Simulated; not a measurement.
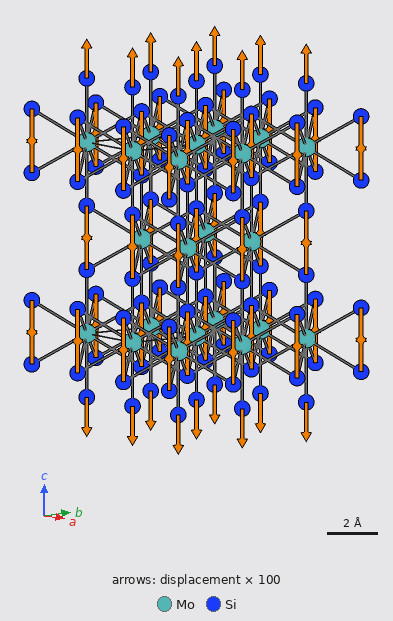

This is a relaxation of a crystal of Si2Mo (set up in I4/mmm). The starting structure is drawn; orange arrows show the displacements (the part carried along by the change of the cell is left out), 100 times their true length.

The picture is a ball-and-stick view of the conventional cell (2 times the calculation's cell), repeated 2 × 2 × 1 with one cell outlined, seen from a free direction. Lengths and directions refer to the drawn axes.

The run lets cell and atoms move.

All numbers below come from an electronic-structure code, Kohn-Sham DFT of a periodic cell, PBE, built-in PAW.

Input file:
```yaml
crystal:
  lattice:
    - [-1.6, 1.6, 3.9305]
    - [1.6, -1.6, 3.9305]
    - [1.6, 1.6, -3.9305]
  atoms:
    - { symbol: Mo, position: [0.0, 0.0, 0.0] }
    - { symbol: Si, position: [0.667, 0.667, 0.0] }
    - { symbol: Si, position: [0.333, 0.333, 0.0] }
hamiltonian:
  xc: pbe
  pseudopotentials: { kind: paw }
kpoints:
  mp_grid: { grid: [12, 12, 12] }
scf:
  occupations: { method: fermi_dirac, width: 0.05 }
output:
  forces: true
  stress: true
  eigenvalues: true
relax:
  f_tol: 0.01
  max_steps: 40
  cell: { stress_tol: 0.05 }
```

Command:
```bash
dft run input.yaml --threads 2 --pin off --max-ram 5632MiB --backend cpu --events-out ev --progress --plain --runs-dir out
```

> Atoms of which element are displaced furthest, and by how much?

Silicon: up to 0.016 Å, against 0.000 Å for molybdenum.

> What happened in the run?

The largest moves relative to the cell, 0.016 Å, are those of Si atoms. Mo stays in place. The drawn cell changes as follows: a = b 3.200 → 3.217 Å (+0.5 %), c 7.861 → 7.873 Å (+0.2 %); the volume changes by +1.2 %. Some distances before and after: Mo–Si 2.618 → 2.638 Å. The space group stays I4/mmm (No. 139). Over 3 accepted moves (4 points after the start) the energy falls by 8.3 meV per cell of the calculation. The largest force component goes from 0.28 to 0.00034 eV/Å. Pressure: 2.24 GPa at the start and 0.01 GPa at the end. At 1 point the geometry stayed and the basis and grid were re-selected for the new cell (energy shift of 0.1 meV per cell of the calculation at most each time). The run took 13 s on 2 threads of Arm Neoverse V1, with other jobs on the host, peak memory 0.39 GiB.
